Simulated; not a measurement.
Structure data:

```xyz
6
Lattice="3.6680 0.0000 0.0000 0.0000 3.6680 0.0000 0.0000 0.0000 5.1770" Properties=species:S:1:pos:R:3 pbc="T T T"
Zr    0.0000    0.0000    0.0000
Zr    1.8340    1.8340    2.5885
O     0.0000    1.8340    1.0509
O     0.0000    1.8340    3.6394
O     1.8340    0.0000    1.5376
O     1.8340    0.0000    4.1261
```

> Work out the structure from the coordinates.

The material is ZrO2. It belongs to space group P4_2/nmc (No. 137) and has a primitive tetragonal lattice. With Z = 2, the cell contains 2 Zr, 4 O. The polyhedra are ZrO8 cubes; they share edges. Zr is linked to eight O in a distorted cubic arrangement at 2.11 to 2.39 Å. Each O is bonded to four Zr in a distorted tetrahedral arrangement at 2.11 to 2.39 Å. Some metal-metal contacts may not be counted. The bonds build a three-dimensional framework.

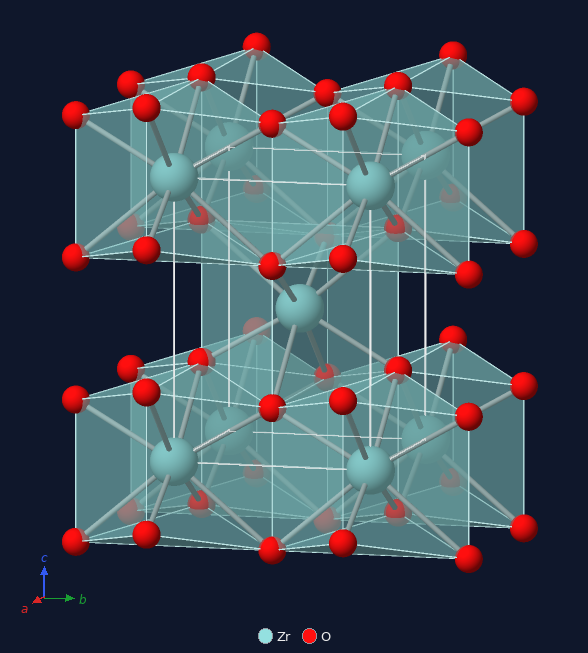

Crystal structure, polyhedral style, seen slightly off an axis. The parallelepiped is the conventional unit cell. Some neighbours outside the box are added.

The cell started as a structure as deposited in the Crystallography Open Database. The cell was then strained or its atoms displaced on purpose. It went into a calculation with the program.

At this level of theory the cell isn't at rest (stretched, at -4 GPa), so its distances can differ from those at equilibrium, the more so the softer the solid.

Timing: the run behind this (6 atoms in its input) took 3.5 s of wall time on 2 threads of Arm Neoverse V1, with a peak memory of 0.41 GiB. Command: `dft run input.yaml --threads 2 --pin off --max-ram 6144MiB --backend cpu --events-out ev --progress --plain --runs-dir out`. The host was shared, and the program was a development build.
